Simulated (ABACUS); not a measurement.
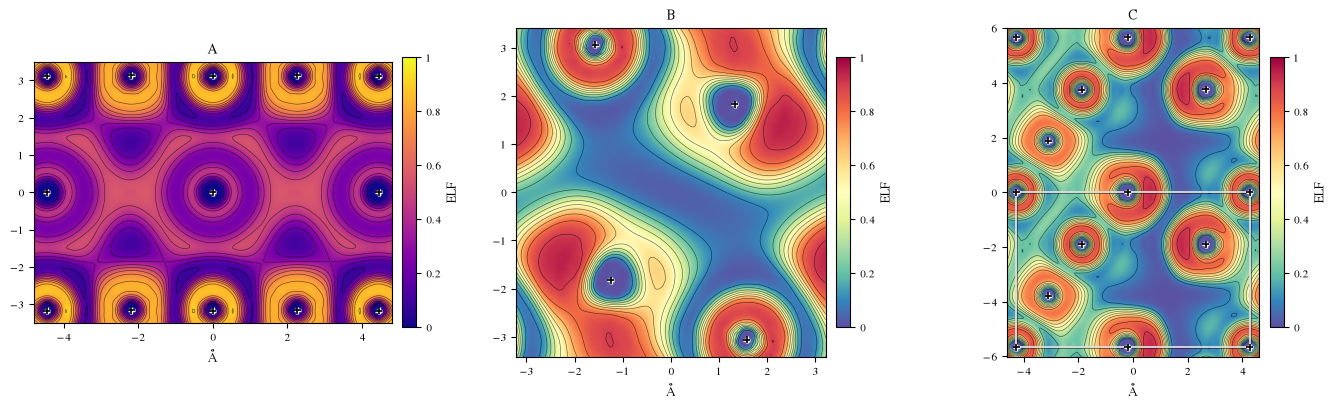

The ELF of 3 systems, each on a plane through atoms (crosses mark nuclei in the plane).

Theory: Kohn-Sham DFT of a periodic cell, PBE, PseudoDojo NC SR 0.4.1 PBE standard in ABACUS.

System 1: Nb$_{2}$CS$_{2}$, the (110) plane of the conventional cell. Space group P1; changed on purpose from its base cell (atoms moved at random by about 0.05 A); not relaxed (largest force 1.0 eV/Å).

```xyz
5
Lattice="3.2690 0.0000 0.0000 -1.6345 2.8310 0.0000 0.0000 0.0000 8.5470" Properties=species:S:1:pos:R:3 pbc="T T T"
Nb    1.6567    1.0051    7.3437
Nb   -0.0194    1.9142    1.1915
S     1.6254    0.9420    2.8776
S    -0.0005    1.9187    5.7286
C     1.6096    2.8128    8.5270
```

System 2: Sc$_{3}$InN, the (101) plane of the conventional cell. Space group P1; changed on purpose from its base cell (atoms moved at random by about 0.05 A); not relaxed (largest force 0.4 eV/Å).

```
In Sc N
1.0
     4.44820    0.00000    0.00000
     0.00000    4.44820    0.00000
     0.00000    0.00000    4.44820
In Sc N
1 3 1
Cartesian
  0.0348 4.4442 0.0068
  2.2087 4.4468 2.2189
  4.4382 2.1930 2.2278
  2.2233 2.2606 4.4079
  2.2045 2.2593 2.1941
```

System 3: CaSi$_{2}$, the (11̄0) plane of the conventional cell. Space group P1; a structure from a database of computed crystals, not necessarily the ambient phase; changed on purpose from its base cell (atoms moved at random by about 0.05 A); not relaxed (largest force 0.8 eV/Å).

```xyz
3
Lattice="3.8383 0.0000 0.0000 1.9191 3.3240 0.0000 1.9191 1.1080 5.2785" Properties=species:S:1:pos:R:3 pbc="T T T"
Ca    5.7547    1.1306    5.2471
Si    5.7278    3.3534    3.1232
Si    1.9751    1.1238    2.1583
```

**Which map belongs to which system?**

Panel A is system 2, Sc$_{3}$InN: the plane holds In, Sc and N. Sc–N (2.19 Å): the ELF is about 0.15 at the midpoint (no localised pair shows between them). Panel B is system 3, CaSi$_{2}$: the plane holds Ca and Si. Panel C is system 1, Nb$_{2}$CS$_{2}$: the plane holds Nb, S and C.

Cost: 3 timed runs behind this (PBE single point; inputs of 3 to 5 atoms) needed 82 s to 3.7 min of wall time each, on 4 MPI ranks of AMD EPYC 9R45 (Zen 5) or Intel Xeon Platinum 8259CL (Skylake/Cascade Lake). Launch command: `OMP_NUM_THREADS=1 mpirun -np 4 abacus > log`. The hosts were shared, so the times are rough.
